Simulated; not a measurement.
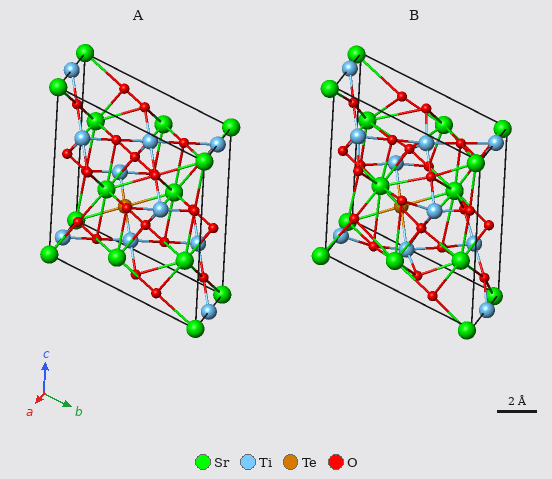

Two geometries of a defect cell of composition Sr$_{7}$Ti$_{7}$TeO$_{20}$, drawn at one scale. One is the start of a relaxation, the other its converged end. A ball-and-stick model of the cell of the calculation, seen slightly off an axis.

The calculation used DFT PBEsol, scalar-relativistic, plane waves, PAW. Set-up: plane-wave cutoff 420 eV; k-point mesh 3 × 3 × 3; occupations gaussian; smearing width 0.02 eV; no spin polarisation; atoms relaxed in a fixed cell; force threshold 0.03 eV/Å; at most 40 steps.

Question: Which of the two is the end point?

Answer: Structure B is the relaxed one. Over 9 accepted moves (10 points after the start) the energy falls by 9.848 eV per cell of the calculation. Largest force component: 21 eV/Å at the start, 0.0065 eV/Å at the end. 1 step only repeated the SCF at the same geometry. The largest moves, 0.48 Å, are those of Ti atoms. Largest moves by element: Ti 0.48 Å, O 0.44 Å, Sr 0.25 Å. Te stays in place. The lattice vectors keep their values. Near-neighbour distances that change, for instance: Sr–Ti 3.370 → 3.958 Å, O–Sr 2.751 → 3.298 Å, O–Sr 2.751 → 3.270 Å, Te–Ti 1.946 → 2.404 Å. Bond angles that change, for instance: Ti–O–Ti 180.0° → 152.8°, Sr–O–Sr 90.0° → 109.6°, Te–Ti–O 180.0° → 160.9°.

Limits of the set-up: the periodic images lie only 6.7 Å apart, so the values are limited by the cell's size.

The PBEsol relaxation behind this (35 atoms in its input) took 3 min of wall time on 8 threads of Arm Neoverse V1, with a peak memory of 3.3 GiB. Launch command: `dft run input.yaml --threads 8 --pin off --max-ram 16384MiB --backend cpu --events-out ev --progress --plain --runs-dir out`. The host was shared, and the program was a development build.
